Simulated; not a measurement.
Cell and atoms:

```
Al Ni
1.0
     2.80355    0.00000    0.00000
     0.00000    2.80355    0.00000
     0.00000    0.00000    2.80355
Al Ni
1 1
Direct
  0.00000 0.00000 0.00000
  0.50000 0.50000 0.50000
```

**What does this file describe?**

The formula is AlNi. Space group: Pm-3m (No. 221). Lattice: primitive cubic. Among the common structure types it is caesium chloride (CsCl, B2) type. Cell content: 1 Al, 1 Ni, that is 1 formula unit. Around each Al lie eight Ni in a cubic arrangement at 2.43 Å. About every Ni there are eight Al in a cubic arrangement at 2.43 Å. The bonds build a three-dimensional framework.

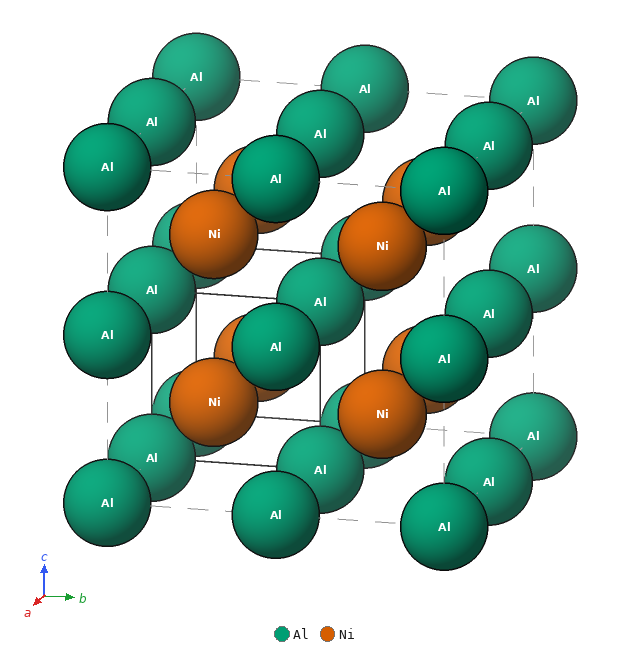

Structure drawing (spheres-only), viewed slightly off an axis. 2×2×2 cells are drawn; the solid outline is the conventional unit cell.

Provenance: a structure as deposited in the Crystallography Open Database. The cell was then strained or its atoms displaced on purpose. It went into a calculation with the program.

At this level of theory the cell isn't at rest (compressed, at 18 GPa), so its distances can differ from those at equilibrium, the more so the softer the solid.

Time and hardware: a run of the PBE single point behind this (2 atoms in its input) took 2.7 s on one thread of Intel Xeon Platinum 8375C (Ice Lake). The command was `dft run input.yaml --threads 1 --pin off --max-ram 2560MiB --backend cpu --events-out ev --progress --plain --runs-dir out`. The host was shared, and the program was a development build.
